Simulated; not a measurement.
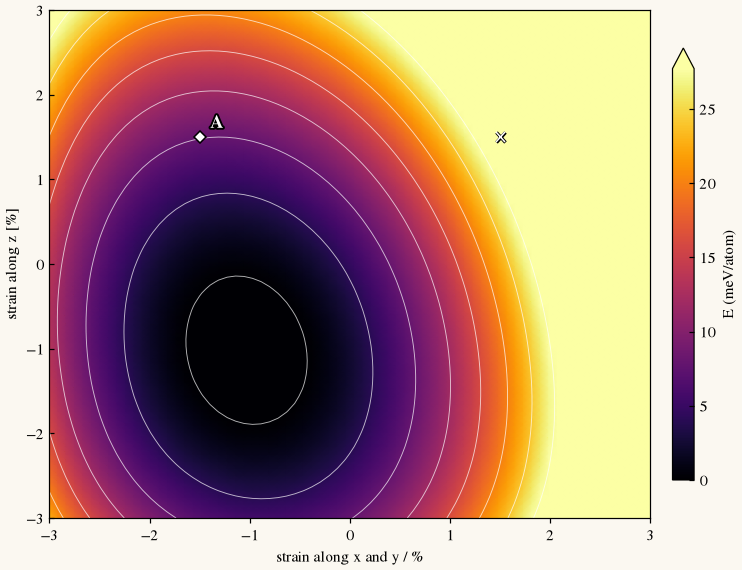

YSe (Fm-3m, No. 225; 2 atoms in the cell). The cell is strained homogeneously, by one strain along x and y and another along z, with fractional coordinates fixed (x, y and z along the cube axes). First axis: strain along x and y. Second axis: strain along z. Grid: 5 × 5 points. At 1 point there is no value. Points are written as (first, second). Energies: meV/atom, counted from the lowest grid point. The reference cell is the one listed in the database, not relaxed at this level. Theory: DFT PBEsol, scalar-relativistic, plane waves, PAW. Settings: cutoff 420 eV, k-mesh 14×14×14, gaussian smearing 0.15 eV, no spin polarisation.

In the figure: a smooth colour map with a few white contour lines, crosses at grid points without a value, one colour for all values above the top of the scale, the point A. Between grid points the surface is interpolated.

### Which way does the force act at A, and how strong is it?

A, at (−1.5 %, 1.5 %), is not a stationary point. The computed force is 1.9 meV/atom for each 1 % towards larger values of strain along x and y and 6.7 meV/atom for each 1 % towards smaller values of strain along z.
